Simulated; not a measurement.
**TiFe: density-of-states calculation (part 2 of 2)**

Continued. System: TiFe (Pm-3m, 2 atoms in the cell). Method: DFT PBE, scalar-relativistic, plane waves, PAW, spin-polarised; cutoff 150 eV, tetrahedron_uncorrected, collinear spins. The structure derives from an entry of the Crystallography Open Database. It belongs to a series of runs on one base structure; here: input drawn at random.

Geometry of the input (Å; fractional positions):
```
3.1537  0.0000  0.0000
0.0000  3.1537  0.0000
0.0000  0.0000  3.1537
Ti 0.5000  0.5000  0.5000
Fe 0.0000  0.0000  0.0000
```

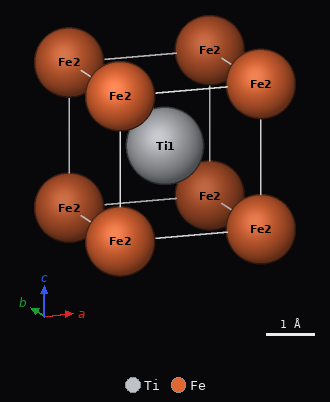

Figure 1. The structure as given in the input (spheres-only view of the cell of the calculation, seen slightly off an axis; atoms are numbered from 1 in the order of the input).

Log, continued:
```
SCF iter   1: F=—  HF=-6907.160991 eV  |F-HF|=—  |Δ(HF+E_count)|=         —  Δρ=3.79e-1 (↑3.79e-1 ↓3.69e-1)  dr2=1.22e2  dr2_m=7.61e-3  M=0.047 μB ∫|m|=0.077 μB  β_m=0.08  ethr=3.10e-3  ⟨swp⟩=1.0  Hψ=1032  notcnv=0
preconditioner: auto → none  [metal: no gap  n_scr=6 (ndim 8)  ℏωp=23.0 eV  f_vac=0.000  sad-step TF]
SCF iter   2: F=—  HF=-6896.444149 eV  |F-HF|=—  |Δ(HF+E_count)|=    1.07e1  Δρ=2.74e-1 (↑2.74e-1 ↓2.69e-1)  dr2=5.29e1  dr2_m=2.68e-3  M=0.072 μB ∫|m|=0.106 μB  β_m=0.08  ethr=3.10e-3  ⟨swp⟩=2.2  Hψ=494  notcnv=0  defer=134  κ⁻¹=1.0e0(r=1)
SCF iter   3: F=—  HF=-6884.460611 eV  |F-HF|=—  |Δ(HF+E_count)|=    1.20e1  Δρ=1.28e-1 (↑1.28e-1 ↓1.25e-1)  dr2=1.03e1  dr2_m=1.62e-3  M=0.078 μB ∫|m|=0.096 μB  β_m=0.08  ethr=3.10e-3  ⟨swp⟩=2.0  Hψ=486  notcnv=0  defer=150  κ⁻¹=2.0e-3(r=2)
SCF iter   4: F=—  HF=-6879.708177 eV  |F-HF|=—  |Δ(HF+E_count)|=    4.75e0  Δρ=6.56e-2 (↑6.56e-2 ↓6.47e-2)  dr2=3.77e0  dr2_m=2.11e-3  M=0.071 μB ∫|m|=0.077 μB  β_m=0.08  ethr=3.10e-3  ⟨swp⟩=3.0  Hψ=592  notcnv=0  defer=176  κ⁻¹=2.5e-5(r=3)
SCF iter   5: F=—  HF=-6880.386144 eV  |F-HF|=—  |Δ(HF+E_count)|=   6.78e-1  Δρ=1.23e-1 (↑1.23e-1 ↓1.23e-1)  dr2=3.04e1  dr2_m=2.25e-4  M=0.090 μB ∫|m|=0.124 μB  β_m=1.00  ethr=3.10e-3  ⟨swp⟩=2.2  Hψ=536  notcnv=0  defer=176  κ⁻¹=2.2e-5(r=4)
SCF iter   6: F=—  HF=-6882.479642 eV  |F-HF|=—  |Δ(HF+E_count)|=    2.09e0  Δρ=2.20e-1 (↑2.17e-1 ↓2.20e-1)  dr2=9.25e1  dr2_m=6.58e-4  M=0.078 μB ∫|m|=0.166 μB  β_m=1.00  ethr=3.10e-3  ⟨swp⟩=1.8  Hψ=332  notcnv=0  defer=168  κ⁻¹=3.3e-6(r=5)
SCF iter   7: F=—  HF=-6880.937204 eV  |F-HF|=—  |Δ(HF+E_count)|=    1.54e0  Δρ=1.66e-1 (↑1.64e-1 ↓1.66e-1)  dr2=5.29e1  dr2_m=2.11e-4  M=0.075 μB ∫|m|=0.185 μB  β_m=1.00  ethr=3.10e-3  ⟨swp⟩=1.8  Hψ=312  notcnv=0  defer=158  κ⁻¹=3.8e-6(r=6)
SCF iter   8: F=—  HF=-6878.276204 eV  |F-HF|=—  |Δ(HF+E_count)|=    2.66e0  Δρ=3.77e-3 (↑3.39e-3 ↓3.77e-3)  dr2=6.78e-3  dr2_m=1.11e-3  M=0.084 μB ∫|m|=0.132 μB  β_m=0.08  ethr=3.10e-3  ⟨swp⟩=2.0  Hψ=402  notcnv=0  defer=158  κ⁻¹=4.0e-8(r=7)
SCF iter   9: F=—  HF=-6878.276994 eV  |F-HF|=—  |Δ(HF+E_count)|=   7.89e-4  Δρ=3.41e-3 (↑3.41e-3 ↓3.31e-3)  dr2=4.50e-3  dr2_m=9.90e-4  M=0.084 μB ∫|m|=0.131 μB  β_m=0.08  ethr=2.42e-5  ⟨swp⟩=1.2  Hψ=392  notcnv=0  defer=158  κ⁻¹=4.6e-9(r=7)
SCF iter  10: F=—  HF=-6878.277019 eV  |F-HF|=—  |Δ(HF+E_count)|=   2.50e-5  Δρ=4.58e-3 (↑4.58e-3 ↓2.30e-3)  dr2=6.54e-3  dr2_m=9.58e-4  M=0.084 μB ∫|m|=0.127 μB  β_m=0.08  ethr=1.61e-5  ⟨swp⟩=2.0  Hψ=256  notcnv=0  defer=158  κ⁻¹=1.4e-9(r=7)
SCF iter  11: F=—  HF=-6878.295695 eV  |F-HF|=—  |Δ(HF+E_count)|=   1.87e-2  Δρ=8.72e-3 (↑5.94e-3 ↓8.72e-3)  dr2=1.01e-1  dr2_m=7.45e-4  M=0.080 μB ∫|m|=0.132 μB  β_m=1.00  ethr=1.61e-5  ⟨swp⟩=2.0  Hψ=360  notcnv=0  defer=158  κ⁻¹=8.1e-10(r=7)
SCF iter  12: F=—  HF=-6878.294369 eV  |F-HF|=—  |Δ(HF+E_count)|=   1.33e-3  Δρ=7.03e-3 (↑6.30e-3 ↓7.03e-3)  dr2=7.96e-2  dr2_m=4.27e-5  M=0.081 μB ∫|m|=0.120 μB  β_m=0.08  ethr=1.61e-5  ⟨swp⟩=1.8  Hψ=210  notcnv=0  defer=158  κ⁻¹=6.2e-10(r=7)
SCF iter  13: F=—  HF=-6878.293553 eV  |F-HF|=—  |Δ(HF+E_count)|=   8.16e-4  Δρ=6.72e-3 (↑5.96e-3 ↓6.72e-3)  dr2=7.14e-2  dr2_m=4.45e-5  M=0.081 μB ∫|m|=0.119 μB  β_m=0.33  ethr=1.61e-5  ⟨swp⟩=1.0  Hψ=180  notcnv=0  defer=158
Mixer restart at iter 13: flushing history
spin-set hold released at iteration 13 (site moments contracting): the magnetisation degrees of freedom join the quasi-Newton model from the next iteration; the mixer history was flushed
SCF iter  14: F=—  HF=-6878.292848 eV  |F-HF|=—  |Δ(HF+E_count)|=   7.05e-4  Δρ=1.62e-3 (↑1.62e-3 ↓1.22e-3)  dr2=1.96e-3  dr2_m=5.73e-5  M=0.084 μB ∫|m|=0.112 μB  β_m=0.33  ethr=1.61e-5  ⟨swp⟩=2.0  Hψ=276  notcnv=0  defer=158  κ⁻¹=1.0e0(r=1)
SCF iter  15: F=—  HF=-6878.292280 eV  |F-HF|=—  |Δ(HF+E_count)|=   5.68e-4  Δρ=1.01e-3 (↑1.01e-3 ↓9.90e-4)  dr2=9.06e-4  dr2_m=3.95e-5  M=0.084 μB ∫|m|=0.111 μB  β_m=0.33  ethr=7.00e-6  ⟨swp⟩=1.0  Hψ=242  notcnv=0  defer=166  κ⁻¹=8.3e-4(r=2)
SCF iter  16: F=—  HF=-6878.291851 eV  |F-HF|=—  |Δ(HF+E_count)|=   4.29e-4  Δρ=4.66e-4 (↑2.95e-4 ↓4.66e-4)  dr2=5.15e-5  dr2_m=6.89e-6  M=0.083 μB ∫|m|=0.099 μB  β_m=0.33  ethr=3.24e-6  ⟨swp⟩=2.1  Hψ=300  notcnv=0  defer=166  κ⁻¹=7.5e-7(r=3)
SCF iter  17: F=—  HF=-6878.291911 eV  |F-HF|=—  |Δ(HF+E_count)|=   5.99e-5  Δρ=3.59e-4 (↑2.72e-4 ↓3.59e-4)  dr2=2.36e-5  dr2_m=7.84e-6  M=0.082 μB ∫|m|=0.098 μB  β_m=0.33  ethr=1.84e-7  ⟨swp⟩=1.0  Hψ=180  notcnv=0  defer=170  κ⁻¹=4.2e-7(r=4)
SCF iter  18: F=—  HF=-6878.291813 eV  |F-HF|=—  |Δ(HF+E_count)|=   9.79e-5  Δρ=3.42e-4 (↑4.98e-5 ↓3.42e-4)  dr2=4.63e-5  dr2_m=8.81e-6  M=0.075 μB ∫|m|=0.087 μB  β_m=0.33  ethr=8.42e-8  ⟨swp⟩=2.4  Hψ=323  notcnv=0  defer=172  κ⁻¹=1.1e-8(r=5)
SCF iter  19: F=—  HF=-6878.291437 eV  |F-HF|=—  |Δ(HF+E_count)|=   3.76e-4  Δρ=1.81e-4 (↑5.50e-5 ↓1.81e-4)  dr2=7.56e-6  dr2_m=3.69e-6  M=0.071 μB ∫|m|=0.081 μB  β_m=0.33  ethr=8.42e-8  ⟨swp⟩=2.0  Hψ=233  notcnv=0  defer=172  κ⁻¹=1.8e-9(r=6)
SCF iter  20: F=—  HF=-6878.291443 eV  |F-HF|=—  |Δ(HF+E_count)|=   5.49e-6  Δρ=1.82e-4 (↑5.87e-5 ↓1.82e-4)  dr2=1.44e-5  dr2_m=2.58e-6  M=0.066 μB ∫|m|=0.076 μB  β_m=0.33  ethr=2.70e-8  ⟨swp⟩=2.0  Hψ=236  notcnv=0  defer=172  κ⁻¹=1.8e-9(r=7)
SCF iter  21: F=—  HF=-6878.291531 eV  |F-HF|=—  |Δ(HF+E_count)|=   8.81e-5  Δρ=1.11e-4 (↑6.49e-5 ↓1.11e-4)  dr2=2.52e-6  dr2_m=1.64e-6  M=0.051 μB ∫|m|=0.057 μB  β_m=0.33  ethr=2.70e-8  ⟨swp⟩=2.0  Hψ=296  notcnv=0  defer=172  κ⁻¹=4.7e-8(r=7)
SCF iter  22: F=—  HF=-6878.291538 eV  |F-HF|=—  |Δ(HF+E_count)|=   7.08e-6  Δρ=1.13e-4 (↑5.64e-5 ↓1.13e-4)  dr2=3.96e-6  dr2_m=1.18e-6  M=0.048 μB ∫|m|=0.052 μB  β_m=0.33  ethr=8.98e-9  ⟨swp⟩=2.0  Hψ=294  notcnv=0  defer=172  κ⁻¹=3.6e-7(r=7)
SCF iter  23: F=—  HF=-6878.291653 eV  |F-HF|=—  |Δ(HF+E_count)|=   1.16e-4  Δρ=1.08e-4 (↑1.08e-4 ↓6.42e-5)  dr2=7.39e-6  dr2_m=4.94e-7  M=0.024 μB ∫|m|=0.025 μB  β_m=0.33  ethr=8.98e-9  ⟨swp⟩=2.5  Hψ=353  notcnv=0  defer=172  κ⁻¹=8.2e-7(r=7)
SCF iter  24: F=—  HF=-6878.291657 eV  |F-HF|=—  |Δ(HF+E_count)|=   4.10e-6  Δρ=9.08e-5 (↑9.08e-5 ↓6.62e-5)  dr2=6.32e-6  dr2_m=3.38e-7  M=0.019 μB ∫|m|=0.020 μB  β_m=0.08  ethr=8.98e-9  ⟨swp⟩=2.0  Hψ=315  notcnv=0  defer=172  κ⁻¹=6.0e-6(r=7)
SCF iter  25: F=—  HF=-6878.291649 eV  |F-HF|=—  |Δ(HF+E_count)|=   8.82e-6  Δρ=3.27e-5 (↑2.30e-5 ↓3.27e-5)  dr2=2.84e-7  dr2_m=1.65e-7  M=-0.000 μB ∫|m|=0.003 μB  β_m=0.33  ethr=8.98e-9  ⟨swp⟩=2.2  Hψ=355  notcnv=0  defer=172  κ⁻¹=1.2e-5(r=7)
SCF iter  26: F=—  HF=-6878.291642 eV  |F-HF|=—  |Δ(HF+E_count)|=   6.31e-6  Δρ=2.09e-5 (↑2.09e-5 ↓1.53e-5)  dr2=9.03e-9  dr2_m=9.06e-8  M=0.005 μB ∫|m|=0.005 μB  β_m=0.33  ethr=3.57e-10  ⟨swp⟩=5.0  Hψ=1435  notcnv=0  κ⁻¹=2.8e-5(r=7)
SCF iter  27: F=—  HF=-6878.291643 eV  |F-HF|=—  |Δ(HF+E_count)|=   1.90e-7  Δρ=1.38e-5 (↑1.34e-5 ↓1.38e-5)  dr2=1.22e-8  dr2_m=4.80e-8  M=-0.003 μB ∫|m|=0.006 μB  β_m=0.33  ethr=3.23e-11  ⟨swp⟩=3.0  Hψ=610  notcnv=0  κ⁻¹=6.2e-6(r=7)
SCF iter  28: F=—  HF=-6878.291642 eV  |F-HF|=—  |Δ(HF+E_count)|=   1.18e-7  Δρ=1.05e-5 (↑1.04e-5 ↓1.05e-5)  dr2=7.09e-9  dr2_m=2.80e-8  M=-0.004 μB ∫|m|=0.007 μB  β_m=0.33  ethr=3.23e-11  ⟨swp⟩=2.9  Hψ=511  notcnv=0  κ⁻¹=3.7e-5(r=7)
SCF iter  29: F=—  HF=-6878.291644 eV  |F-HF|=—  |Δ(HF+E_count)|=   1.73e-6  Δρ=6.64e-6 (↑6.64e-6 ↓3.69e-6)  dr2=7.34e-9  dr2_m=5.10e-9  M=-0.000 μB ∫|m|=0.001 μB  β_m=0.33  ethr=2.53e-11  ⟨swp⟩=3.0  Hψ=570  notcnv=0  κ⁻¹=1.2e-6(r=7)
iter 30 did not close the SCF: its close was put off for a magnetic moment that had not settled (scf_convergence_deferred on its scf_iter line)
SCF iter  30: F=-6878.291644 eV  HF=-6878.291644 eV  |F-HF|=8.50e-8  |Δ(HF+E_count)|=   4.90e-7  Δρ=2.14e-6 (↑6.06e-7 ↓2.14e-6)  dr2=2.57e-9  dr2_m=2.58e-10  M=0.001 μB ∫|m|=0.001 μB  β_m=0.33  ethr=2.53e-11  ⟨swp⟩=2.4  Hψ=506  notcnv=0  κ⁻¹=5.2e-8(r=7)
iter 31 did not close the SCF: its close was put off for a magnetic moment that had not settled (scf_convergence_deferred on its scf_iter line)
SCF iter  31: F=-6878.291644 eV  HF=-6878.291644 eV  |F-HF|=7.40e-8  |Δ(HF+E_count)|=   5.27e-7  Δρ=9.67e-7 (↑4.11e-7 ↓9.67e-7)  dr2=2.21e-10  dr2_m=1.15e-10  M=0.001 μB ∫|m|=0.001 μB  β_m=0.33  ethr=9.18e-12  ⟨swp⟩=1.0  Hψ=732  notcnv=0  κ⁻¹=3.0e-6(r=7)
iter 32 did not close the SCF: its close was put off for a magnetic moment that had not settled (scf_convergence_deferred on its scf_iter line)
SCF iter  32: F=-6878.291644 eV  HF=-6878.291644 eV  |F-HF|=4.93e-8  |Δ(HF+E_count)|=   2.04e-7  Δρ=6.86e-7 (↑5.20e-7 ↓6.86e-7)  dr2=4.43e-11  dr2_m=8.34e-11  M=0.000 μB ∫|m|=0.000 μB  β_m=0.33  ethr=1.00e-12  ⟨swp⟩=1.0  Hψ=736  notcnv=0  κ⁻¹=8.8e-6(r=7)
iter 33 did not close the SCF: its close was put off for a magnetic moment that had not settled (scf_convergence_deferred on its scf_iter line)
SCF iter  33: F=-6878.291644 eV  HF=-6878.291644 eV  |F-HF|=2.95e-8  |Δ(HF+E_count)|=   1.73e-8  Δρ=5.62e-7 (↑5.00e-7 ↓5.62e-7)  dr2=4.95e-11  dr2_m=5.75e-11  M=0.000 μB ∫|m|=0.000 μB  β_m=0.33  ethr=1.00e-12  ⟨swp⟩=1.0  Hψ=728  notcnv=0  κ⁻¹=1.6e-6(r=7)
SCF iter  34: F=-6878.291644 eV  HF=-6878.291644 eV  |F-HF|=6.68e-9  |Δ(HF+E_count)|=   2.78e-8  Δρ=4.78e-7 (↑2.90e-7 ↓4.78e-7)  dr2=3.75e-11  dr2_m=1.63e-11  M=0.000 μB ∫|m|=0.000 μB  ethr=1.00e-12  ⟨swp⟩=1.0  Hψ=737  notcnv=0
WARN: the starting moments were not kept: the SCF closed with an absolute magnetisation of 1.1e-4 μB, where they sum to 0.12 μB in size (1 site). That is at most 0.1 of that sum. Measured as dr2_m measures the in/out step, that magnetisation stands 5.9e-9 eV from none, at or under the dr2_threshold of 1.0e-7 eV: it is no larger than a step whose dr2_m would equal this threshold. The system may hold no moment; this SCF shows only that its start led to no more than that. To try another start: raise the starting moments (crystal.atoms[].spin, magnetization.per_species, magnetization.initial_magnetization, or on a non-collinear deck that types none of these the spinor_matrix: blocks that start its atoms; where the total moment is fixed, keep their sum and leave initial_magnetization as it is; typed ones take the place of any that the run laid by itself, positive ones on a crystal's lanthanoids without a Hubbard term where scf.initial_density.shell_occupations: [] is typed) or, if the notice of its spin-set hold's release reads "site moments contracting" or "site moments show no strong build", lengthen the hold (scf.mixing.spin_hold: { on: { confirm: 4 } }). Each may lead to a state that holds a moment. A second SCF, from the converged charge density, with the starting moments and any scf.initial_density.shell_occupations laid on it anew, would have followed, and was not run: the deck does not ask for one (magnetization.retry_lost_moments is false, the default). To let it run, set magnetization.retry_lost_moments: true and run the deck again, where that key's refused combinations let it; where memory then withholds it, that run's warning says so.
SCF 1 converged in 34 iterations: F = -6878.291644 eV  dr2 = 3.75e-11
  greatest PAW one-centre occupation: 1.250 electrons in one spin orbital (limit 2), on the Fe atom at site 1 (counted from 0), in its partial waves of l = 1
this state was not tested for a lower state beside it, because the mixer in use, unlike msr1, does not test its closes by its own steps (another_mixer; see scf.mixing.algorithm and scf.lower_state_search)
SCF converged after 34 iterations
Magnetization: 0.0001 μB (14.0001 up, 13.9999 down)
Absolute magnetization: 0.0001 μB (∫|ρ↑−ρ↓|, with the PAW one-centre terms)
Spin contamination: 0.0000 ħ² per cell (⟨S²⟩ above its minimum at these occupations)
Per-site moments (μB) at R_I (Å): [(2.8725312720370778e-5, 1.1266002205426227), (6.1010086759705554e-5, 1.1266002205426227)]
Free energy (F): -6878.291644 eV
Harris-Foulkes:  -6878.291644 eV  (|F-HF|=6.68e-9)
Internal energy: -6878.161548 eV  (E = F + TS)
E sigma→0 (E₀):  -6878.291644 eV
Entropy (-TS):   -0.130097 eV (-65.048 meV/atom)
Fermi energy:    14.229019 eV
--- Per-component energies (eV) ---
  E_band       = -509.603529
  E_kinetic    = 743.740338
  E_local      = -3150.334697  (includes V_loc(G=0)·N_el)
  E_nonlocal   = 222.060050
  E_hartree    = 1266.694652
  E_xc         = -232.825579
  E_vxc        = -296.451564  (∫ρ·V_xc dr)
  E_paw        = -2433.439905  (= ΣΔE_a)
  E_vpaw       = -562.010334  (= ΣTr[D̂ρ^β])
  E_aug_tail   = 0.003356  (compensation charges beyond the density's cutoff)
  E_ewald      = -3294.059764
  E_smearing   = -0.130097  (= −TS)
  E_closure    = -0.000000  (closes the sum)
  Σ components = -6878.291644   (vs F -6878.291644, Δ=0.00e0)
--- Forces (eV/Å), atoms counted from 1 ---
  atom   1  Ti     0.00000000    -0.00000000     0.00000000
  atom   2  Fe    -0.00000000     0.00000000    -0.00000000
  max |Σ_I F_I| component: 6.48e-29 eV/Å
--- Stress (GPa, compression-positive) ---
     -131.453273      -0.000000       0.000000
       -0.000000    -131.453273       0.000000
        0.000000       0.000000    -131.453273
  P = ⅓ Tr σ = -131.4533 GPa (-1314.533 kbar)
--- Band table (eV; the first three rows and the last of 8) ---
  k-point 0 ↑: bands = ["-81.3788", "-48.8489", "-43.9838", "-43.9838", "-43.9838", "-20.8083", "-20.8083", "-20.8083", "7.3444", "13.3036", "13.3036", "14.1318", "14.1318", "14.1318", "16.8822", "16.8822", "16.8822", "22.3082", "22.3082", "23.5392", "23.5392", "23.5392", "28.8773", "28.8773", "30.5738", "33.9084", "33.9084", "33.9084", "42.2687", "42.2687", "42.5832", "42.5832", "42.5832", "45.2623", "46.0257", "46.0257", "46.0257", "54.6545", "54.6545", "54.6545", "55.2630", "56.7509", "56.7509", "56.7509"]
  k-point 1 ↑: bands = ["-81.6670", "-48.8455", "-44.9049", "-44.0989", "-44.0989", "-21.6465", "-20.9704", "-20.9704", "9.2248", "13.3189", "14.4309", "14.4309", "14.5413", "15.0207", "15.1174", "16.4263", "16.4263", "16.8081", "17.2984", "18.5329", "27.4115", "27.5242", "27.5242", "29.3227", "33.0831", "33.0831", "33.2863", "33.8609", "39.8675", "40.4597", "40.4597", "40.6215", "45.7172", "47.1552", "47.1552", "47.1898", "47.4784", "51.0295", "51.6888", "51.6888", "53.3585", "59.4692", "59.4692", "60.6646"]
  k-point 2 ↑: bands = ["-82.5491", "-48.8411", "-46.3661", "-45.7419", "-45.4148", "-22.4591", "-21.9184", "-21.8903", "10.4721", "10.7218", "12.1747", "12.6953", "12.7423", "13.2341", "13.6594", "14.8353", "14.8872", "15.5728", "15.7350", "18.3698", "20.6778", "25.5790", "28.7393", "29.0687", "30.3430", "33.4523", "34.4173", "35.8167", "36.0085", "39.7684", "40.9984", "41.9053", "42.3405", "43.4719", "48.3488", "51.6011", "52.4008", "52.6465", "54.2026", "54.2718", "54.8767", "55.2948", "56.4253", "57.0143"]
  k-point 3 ↓: bands = ["-81.8137", "-48.8279", "-44.8263", "-44.8263", "-43.8929", "-21.4580", "-21.4580", "-21.0919", "12.0846", "12.9967", "12.9967", "13.6295", "13.6455", "13.6455", "15.5181", "15.5181", "17.1815", "17.8027", "17.8027", "22.4117", "23.0525", "23.0525", "27.0443", "27.2070", "27.2070", "32.3686", "37.8956", "37.8956", "38.8481", "42.8912", "42.8912", "44.8862", "45.8060", "47.2078", "47.2078", "49.4648", "50.3930", "50.3930", "53.7430", "53.8266", "53.8266", "56.9521", "56.9521", "59.3655"]
--- Löwdin populations: 2 sites ---
  site symbol       q [e]    m [muB]
     0     Ti     11.8872     0.0000
     1     Fe     15.6232     0.0001
  spilling = 0.017484 (of n_electrons = 28.000000)
```

Results in brief:

```csv
quantity,value
outcome,converged
space group (tolerance 0.01 Å),Pm-3m (221)
electrons treated,28
free energy,−6878.2916 eV
Fermi energy,14.229 eV
gap on the k-point mesh,none (metallic)
net moment of the cell,0.00 μB
integrated absolute moment,0.00 μB
pressure,−131.45 GPa
largest force (length of the vector),under 0.001 eV/Å
hardware,"1 thread of an x86-64 CPU, shared host"
wall time,3.4 s
peak memory,0.28 GiB
```

Notes:

Notes on the run: the cutoff is below the recommended one; starting moments were lost or changed; no lower state was ruled out.
